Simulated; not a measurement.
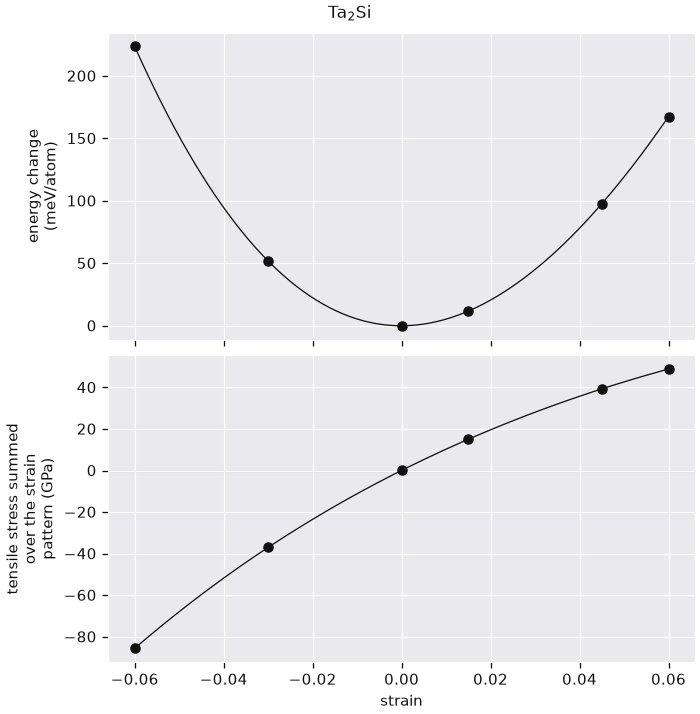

The figure shows the energy change and tensile stress summed over the strain pattern against strain for Ta₂Si, space group I4/mcm (No. 140).

Cell as given: a = 5.040 Å, b = 5.040 Å, c = 5.040 Å, α = 104.54°, β = 104.54°, γ = 119.87°; 6 atoms.

How it was computed, with an electronic-structure code: homogeneous strain of a crystal along one Voigt pattern with engineering shear, fractional coordinates fixed, by plane-wave density functional theory with PAW datasets, free energies less that of the undisturbed cell; scalar-relativistic. Level: r2SCAN, no spin polarisation.

wave cutoff 500 eV; k mesh 12×12×12; occupations Gaussian; smearing width 0.15 eV; k shift (0, 0, 0) (mesh steps); start relaxed; strain pattern (1, 1, 0, 0, 0, 0) (xx yy zz yz xz xy with engineering shear).

The numbers behind the figure:

```tsv
strain	energy change (meV/atom)	tensile stress summed over the strain pattern (GPa)
-0.060	224	-86
-0.030	52	-37
0.000	0	0
0.015	12	15
0.045	98	39
0.060	167	49
```

Time and hardware: 6 of the runs behind this (r2SCAN single point; inputs of 6 atoms) needed 66 s to 1.8 min of wall time each (median 84 s), on one thread of Arm Neoverse V1. The hosts were shared, and the program was a development build.
